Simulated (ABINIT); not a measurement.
**Run report: Cr2B, single-point calculation (part 3 of 3)**

Cr2B (I4/mcm, 6 atoms in the cell); Kohn-Sham DFT of a periodic cell, PBE, JTH PAW PBE v2.0, spin-polarised (ABINIT 10.8.3); cutoff 625.86 eV, 8×8×8 k-mesh, fermi-dirac of 0.05 eV, collinear spins. The structure derives from an entry of the Crystallography Open Database.

Geometry of the input (Å; fractional positions):
```
-2.5925  2.5925  2.1580
2.5925  -2.5925  2.1580
2.5925  2.5925  -2.1580
Cr 0.8330  0.6670  0.5000
Cr 0.3330  0.8330  0.1660
Cr 0.1670  0.3330  0.5000
Cr 0.6670  0.1670  0.8340
B  0.7500  0.7500  0.0000
B  0.2500  0.2500  0.0000
```

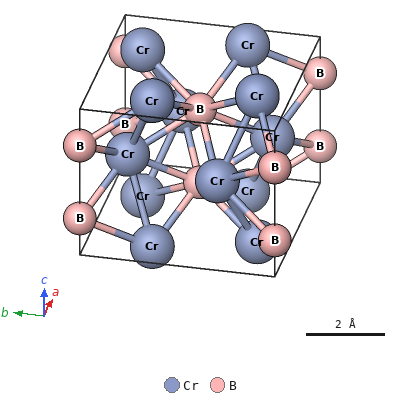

**Figure 1.** The input geometry (ball-and-stick view of the cell 2 times as large as that of the calculation, set on its symmetry axes, seen at an oblique angle). An atom can appear more than once, as a periodic image.

**Output, continued**
```
 Real(R)+Recip(G) space primitive vectors, cartesian coordinates (Bohr,Bohr^-1):
 R(1)= -4.8991150  4.8991150  4.0780290  G(1)=  0.0000000  0.1020593  0.1226083
 R(2)=  4.8991150 -4.8991150  4.0780290  G(2)=  0.1020593  0.0000000  0.1226083
 R(3)=  4.8991150  4.8991150 -4.0780290  G(3)=  0.1020593  0.1020593  0.0000000
 Unit cell volume ucvol=  3.9151244E+02 bohr^3
 Angles (23,13,12)=  1.04910148E+02  1.04910148E+02  1.19038164E+02 degrees

 Coarse grid specifications (used for wave-functions):

 getcut: wavevector=  0.0000  0.0000  0.0000  ngfft=  36  36  36
         ecut(hartree)=     23.000   => boxcut(ratio)=   2.07555

 Fine grid specifications (used for densities):

 getcut: wavevector=  0.0000  0.0000  0.0000  ngfft=  50  50  50
         ecut(hartree)=     45.000   => boxcut(ratio)=   2.06014

--- Pseudopotential description ------------------------------------------------
- pspini: atom type   1  psp file is ./Cr.GGA_PBE-JTH.xml
 Pseudopotential format is: paw10
 basis_size (lnmax)=  6 (lmn_size= 18), orbitals=   0   0   1   1   2   2
 Spheres core radius: rc_sph= 2.10817612
 Shapefunction is SIN type: shapef(r)=[sin(pi*r/rshp)/(pi*r/rshp)]**2
 Radius for shape functions =  1.80035846
 Compensation charge density is not taken into account in XC energy/potential

- pspini: atom type   2  psp file is ./B.GGA_PBE-JTH.xml
 Pseudopotential format is: paw10
 basis_size (lnmax)=  4 (lmn_size=  8), orbitals=   0   0   1   1
 Spheres core radius: rc_sph= 1.70616958
 Shapefunction is SIN type: shapef(r)=[sin(pi*r/rshp)/(pi*r/rshp)]**2
 Radius for shape functions =  1.40269776
 Compensation charge density is not taken into account in XC energy/potential

   7.21950595E+03                                ecore*ucvol(ha*bohr**3)
--------------------------------------------------------------------------------

================================================================================

--- !BeginCycle
iteration_state: {dtset: 1, }
solver: {iscf: 17, nstep: 100, nline: 4, wfoptalg: 10, }
tolerances: {tolvrs: 1.00E-09, }
...

     iter   Etot(hartree)      deltaE(h)  residm     nres2   difmagsph maxmagsph
 ETOT  1  -352.66143917747    -3.527E+02 8.105E+00 1.058E+03 8.637E-01 8.637E-01
 ETOT  2  -356.57565013480    -3.914E+00 1.991E-01 1.056E+03 1.326E+00 2.189E+00
 ETOT  3  -355.38299945699     1.193E+00 1.026E-01 1.498E+02 1.314E+00 8.755E-01
 ETOT  4  -355.40328401045    -2.028E-02 1.279E-01 4.170E+01 1.588E-01 7.168E-01
 ETOT  5  -355.46552786213    -6.224E-02 7.372E-02 3.193E+01 1.230E-01 5.938E-01
 ETOT  6  -355.47400444387    -8.477E-03 1.440E-02 9.880E+00 2.373E-01 3.565E-01
 ETOT  7  -355.47655844432    -2.554E-03 1.660E-02 4.214E-01 4.583E-02 3.106E-01
 ETOT  8  -355.47760233737    -1.044E-03 7.421E-03 3.922E-01 1.125E-01 1.981E-01
 ETOT  9  -355.47949520151    -1.893E-03 4.703E-03 3.619E-01 5.531E-02 1.428E-01
 ETOT 10  -355.48007293404    -5.777E-04 1.292E-03 1.731E-01 1.358E-01 6.983E-03
 ETOT 11  -355.47996573905     1.072E-04 6.507E-04 3.760E-02 1.107E-02 1.806E-02
 ETOT 12  -355.47995986517     5.874E-06 3.711E-04 2.624E-03 1.070E-02 7.356E-03
 ETOT 13  -355.47997815491    -1.829E-05 1.438E-04 4.882E-04 6.946E-03 4.102E-04
 ETOT 14  -355.47998118188    -3.027E-06 1.337E-04 9.915E-05 8.656E-04 4.554E-04
 ETOT 15  -355.47998192978    -7.479E-07 8.677E-05 1.100E-05 4.780E-04 2.258E-05
 ETOT 16  -355.47998204098    -1.112E-07 8.415E-05 5.252E-06 1.159E-04 1.385E-04
 ETOT 17  -355.47998205940    -1.842E-08 5.340E-05 9.880E-07 1.055E-04 3.302E-05
 ETOT 18  -355.47998207040    -1.100E-08 5.190E-05 1.575E-07 9.764E-06 2.326E-05
 ETOT 19  -355.47998207139    -9.848E-10 3.231E-05 4.937E-08 3.569E-06 2.229E-05
 ETOT 20  -355.47998207173    -3.462E-10 3.146E-05 1.036E-08 6.639E-06 2.893E-05
 ETOT 21  -355.47998207183    -9.862E-11 1.931E-05 6.528E-09 1.046E-05 1.847E-05
 ETOT 22  -355.47998207187    -3.547E-11 1.886E-05 4.817E-10 1.402E-05 4.448E-06

 At SCF step   22       nres2   =  4.82E-10 < tolvrs=  1.00E-09 =>converged.

 Cartesian components of stress tensor (hartree/bohr^3)
  sigma(1 1)=  2.90267431E-04  sigma(3 2)=  0.00000000E+00
  sigma(2 2)=  2.90267431E-04  sigma(3 1)=  0.00000000E+00
  sigma(3 3)=  2.82243724E-04  sigma(2 1)=  0.00000000E+00

--- !ResultsGS
iteration_state: {dtset: 1, }
comment   : Summary of ground state results
lattice_vectors:
- [ -4.8991150,   4.8991150,   4.0780290, ]
- [  4.8991150,  -4.8991150,   4.0780290, ]
- [  4.8991150,   4.8991150,  -4.0780290, ]
lattice_lengths: [   8.03946,    8.03946,    8.03946, ]
lattice_angles: [104.910, 104.910, 119.038, ] # degrees, (23, 13, 12)
lattice_volume:   3.9151244E+02
convergence: {deltae: -3.547E-11, res2:  4.817E-10, residm:  1.886E-05, diffor: null, }
etotal    :  -3.55479982E+02
entropy   :   0.00000000E+00
fermie    :   3.81351460E-01
cartesian_stress_tensor: # hartree/bohr^3
- [  2.90267431E-04,   0.00000000E+00,   0.00000000E+00, ]
- [  0.00000000E+00,   2.90267431E-04,   0.00000000E+00, ]
- [  0.00000000E+00,   0.00000000E+00,   2.82243724E-04, ]
pressure_GPa:  -8.4613E+00
xred      :
- [  8.3300E-01,   6.6700E-01,   5.0000E-01, Cr]
- [  3.3300E-01,   8.3300E-01,   1.6600E-01, Cr]
- [  1.6700E-01,   3.3300E-01,   5.0000E-01, Cr]
- [  6.6700E-01,   1.6700E-01,   8.3400E-01, Cr]
- [  7.5000E-01,   7.5000E-01,   3.3005E-10,  B]
- [  2.5000E-01,   2.5000E-01,   3.3005E-10,  B]
cartesian_forces: # hartree/bohr
- [ -6.15051362E-04,   6.15051362E-04,  -4.12731512E-19, ]
- [  6.15051362E-04,   6.15051362E-04,   6.81164713E-20, ]
- [  6.15051362E-04,  -6.15051362E-04,   2.68916469E-19, ]
- [ -6.15051362E-04,  -6.15051362E-04,   6.82220289E-21, ]
- [ -3.61400724E-20,   1.80700362E-20,   3.44381842E-20, ]
- [ -3.61400724E-20,   1.80700362E-20,   3.44381843E-20, ]
force_length_stats: {min:   5.30906732E-20, max:   8.69813978E-04, mean:   5.79875985E-04, }
...

 Integrated electronic and magnetization densities in atomic spheres:
 ------------------------------------------------------------------------------------------------------------
 Radius=ratsph(iatom), smearing ratsm=  0.0000. Diff(up-dn)=approximate z local magnetic moment.
    Atom    Radius    up_density   dn_density  Total(up+dn)  Diff(up-dn)
    1 Cr   2.10818     6.096250     6.096246     12.192496     0.000004
    2 Cr   2.10818     6.096250     6.096246     12.192496     0.000004
    3 Cr   2.10818     6.096250     6.096246     12.192496     0.000004
    4 Cr   2.10818     6.096250     6.096246     12.192496     0.000004
    5  B   1.70617     0.900210     0.900212      1.800423    -0.000002
    6  B   1.70617     0.900210     0.900212      1.800423    -0.000002
 ------------------------------------------------------------------------------------------------------------
  Sum:                26.185422    26.185407     52.370829     0.000014
 Total magnetization (from the atomic spheres):                0.000014
 Total magnetization (exact up - dn):                          0.000015

================================================================================

 ----iterations are completed or convergence reached----

 Mean square residual over all n,k,spin=   11.094E-09; max=  18.855E-06
 reduced coordinates (array xred) for    6 atoms
       0.833000000299      0.667000000355      0.500000000330
       0.333000000299      0.833000000299      0.166000000275
       0.167000000355      0.333000000299      0.500000000330
       0.667000000355      0.167000000355      0.834000000385
       0.750000000327      0.750000000327      0.000000000330
       0.250000000327      0.250000000327      0.000000000330
 rms dE/dt=  3.4794E-03; max dE/dt=  6.0264E-03; dE/dt below (all hartree)
    1      -0.006026414682      0.006026414682     -0.000000000000
    2      -0.000000000000     -0.000000000000     -0.006026414682
    3       0.006026414682     -0.006026414682     -0.000000000000
    4      -0.000000000000      0.000000000000      0.006026414682
    5       0.000000000000      0.000000000000      0.000000000000
    6       0.000000000000      0.000000000000     -0.000000000000

 cartesian coordinates (angstrom) at end:
    1      0.86589500042782     1.72660499957218     2.15799999930109
    2      1.72660499957218    -0.86589499871653     2.15799999930109
    3      1.72660499957218     0.86589500042782     0.00000000069891
    4      0.86589500042782     3.45839499871653     0.00000000069891
    5      0.00000000085564     0.00000000085564     3.23699999860219
    6      0.00000000085564     0.00000000085564     1.07900000000000

 cartesian forces (hartree/bohr) at end:
    1     -0.00061505136224     0.00061505136224    -0.00000000000000
    2      0.00061505136224     0.00061505136224     0.00000000000000
    3      0.00061505136224    -0.00061505136224     0.00000000000000
    4     -0.00061505136224    -0.00061505136224     0.00000000000000
    5     -0.00000000000000     0.00000000000000     0.00000000000000
    6     -0.00000000000000     0.00000000000000     0.00000000000000
 frms,max,avg= 4.1003424E-04 6.1505136E-04   0.000E+00  0.000E+00  0.000E+00 h/b

 cartesian forces (eV/Angstrom) at end:
    1     -0.03162721267180     0.03162721267180    -0.00000000000000
    2      0.03162721267180     0.03162721267180     0.00000000000000
    3      0.03162721267180    -0.03162721267180     0.00000000000000
    4     -0.03162721267180    -0.03162721267180     0.00000000000000
    5     -0.00000000000000     0.00000000000000     0.00000000000000
    6     -0.00000000000000     0.00000000000000     0.00000000000000
 frms,max,avg= 2.1084808E-02 3.1627213E-02   0.000E+00  0.000E+00  0.000E+00 e/A
 length scales=  8.039463631000  8.039463631000  8.039463631000 bohr
              =  4.254300938523  4.254300938523  4.254300938523 angstroms
 Fermi (or HOMO) energy (eV) =  10.37710   Average Vxc (eV)= -13.14860
 Eigenvalues (   eV  ) for nkpt=  59  k points, SPIN UP:
 kpt#   1, nband= 41, wtk=  0.00195, kpt=  0.0000  0.0000  0.0000 (reduced coord)
 -61.47842  -61.37929  -61.30044  -61.30044  -32.87600  -32.87600  -32.86322  -32.86186
 -32.86186  -32.78242  -32.74430  -32.64609  -32.56957  -32.37502  -32.34711  -32.34711
  -1.11735    4.20217    6.08826    6.30450    6.72389    6.72389    7.54539    7.79897
   7.79897    7.93261    7.93261    8.48971    9.67395    9.90071   10.30068   10.62308
  10.62308   11.02523   11.59792   11.59792   12.18773   13.21298   13.95087   13.95087
  14.97718
 prteigrs : prtvol=0 or 1, do not print more k-points.

 Eigenvalues (   eV  ) for nkpt=  59  k points, SPIN DOWN:
 kpt#   1, nband= 41, wtk=  0.00195, kpt=  0.0000  0.0000  0.0000 (reduced coord)
 -61.47841  -61.37928  -61.30043  -61.30043  -32.87599  -32.87599  -32.86322  -32.86185
 -32.86185  -32.78242  -32.74429  -32.64609  -32.56957  -32.37502  -32.34711  -32.34711
  -1.11735    4.20216    6.08825    6.30451    6.72389    6.72389    7.54540    7.79898
   7.79898    7.93261    7.93261    8.48971    9.67395    9.90071   10.30068   10.62308
  10.62308   11.02524   11.59792   11.59792   12.18774   13.21299   13.95087   13.95087
  14.97718
 prteigrs : prtvol=0 or 1, do not print more k-points.

--- !EnergyTerms
iteration_state     : {dtset: 1, }
comment             : Components of total free energy in Hartree
kinetic             :  6.36056978009041E+01
hartree             :  7.17133686724418E+01
xc                  : -2.10778165886814E+01
Ewald energy        : -2.63629177093303E+02
psp_core            :  1.84400424075718E+01
local_psp           : -2.03805973938798E+02
PAW spherical_terms : -2.07244004006242E+01
internal            : -3.55478259140489E+02
'-kT*entropy'       : -1.73166281795462E-03
total_energy        : -3.55479990803307E+02
total_energy_eV     : -9.67310333246656E+03
...

--- !EnergyTermsDC
iteration_state     : {dtset: 1, }
comment             : '"Double-counting" decomposition of free energy'
band_energy         : -3.90776124304270E+01
Ewald energy        : -2.63629177093303E+02
psp_core            :  1.84400424075718E+01
xc_dc               : -6.54506136029021E+01
PAW spherical_terms : -5.76088968998771E+00
internal            : -3.55478250409048E+02
'-kT*entropy'       : -1.73166281795462E-03
total_energy_dc     : -3.55479982071866E+02
total_energy_dc_eV  : -9.67310309487194E+03
...

--- !EnergyTermsWithPAWCore
iteration_state     : {dtset: 1, }
comment             : 'Components of total free energy, including PAW core contributions'
Total energy        : -4.25328370325222E+03
Total energy DC     : -4.25328369452078E+03
Total energy (eV)   : -1.15737745662933E+05
Total energy DC (eV): -1.15737745425338E+05
...

 Cartesian components of stress tensor (hartree/bohr^3)
  sigma(1 1)=  2.90267431E-04  sigma(3 2)=  0.00000000E+00
  sigma(2 2)=  2.90267431E-04  sigma(3 1)=  0.00000000E+00
  sigma(3 3)=  2.82243724E-04  sigma(2 1)=  0.00000000E+00

-Cartesian components of stress tensor (GPa)         [Pressure= -8.4613E+00 GPa]
- sigma(1 1)=  8.53996266E+00  sigma(3 2)=  0.00000000E+00
- sigma(2 2)=  8.53996266E+00  sigma(3 1)=  0.00000000E+00
- sigma(3 3)=  8.30389704E+00  sigma(2 1)=  0.00000000E+00

== END DATASET(S) ==============================================================
================================================================================

 -outvars: echo values of variables after computation  --------
            acell      8.0394636310E+00  8.0394636310E+00  8.0394636310E+00 Bohr
           etotal     -3.5547998207E+02
            fcart     -6.1505136224E-04  6.1505136224E-04 -4.1273151151E-19
                       6.1505136224E-04  6.1505136224E-04  6.8116471282E-20
                       6.1505136224E-04 -6.1505136224E-04  2.6891646883E-19
                      -6.1505136224E-04 -6.1505136224E-04  6.8222028934E-21
                      -3.6140072421E-20  1.8070036208E-20  3.4438184249E-20
                      -3.6140072414E-20  1.8070036208E-20  3.4438184252E-20
            rprim     -6.0938331250E-01  6.0938331250E-01  5.0725137450E-01
                       6.0938331250E-01 -6.0938331250E-01  5.0725137450E-01
                       6.0938331250E-01  6.0938331250E-01 -5.0725137450E-01
           strten      2.9026743097E-04  2.9026743097E-04  2.8224372364E-04
                       0.0000000000E+00  0.0000000000E+00  0.0000000000E+00
           xangst      8.6589500043E-01  1.7266049996E+00  2.1579999993E+00
                       1.7266049996E+00 -8.6589499872E-01  2.1579999993E+00
                       1.7266049996E+00  8.6589500043E-01  6.9890573322E-10
                       8.6589500043E-01  3.4583949987E+00  6.9890527165E-10
                       8.5564454538E-10  8.5564456203E-10  3.2369999986E+00
                       8.5564457179E-10  8.5564453562E-10  1.0790000000E+00
             xred      8.3300000030E-01  6.6700000035E-01  5.0000000033E-01
                       3.3300000030E-01  8.3300000030E-01  1.6600000027E-01
                       1.6700000035E-01  3.3300000030E-01  5.0000000033E-01
                       6.6700000035E-01  1.6700000035E-01  8.3400000039E-01
                       7.5000000033E-01  7.5000000033E-01  3.3004611544E-10
                       2.5000000033E-01  2.5000000033E-01  3.3004611544E-10
 Calculation completed.
```

Cost: the PBE single point behind this (6 atoms in its input) needed 3.7 min of wall time on 4 MPI ranks of Arm Neoverse V2. The command was `mpirun --bind-to none -np 4 abinit run.abi > log 2>&1`. The host was shared with other jobs.
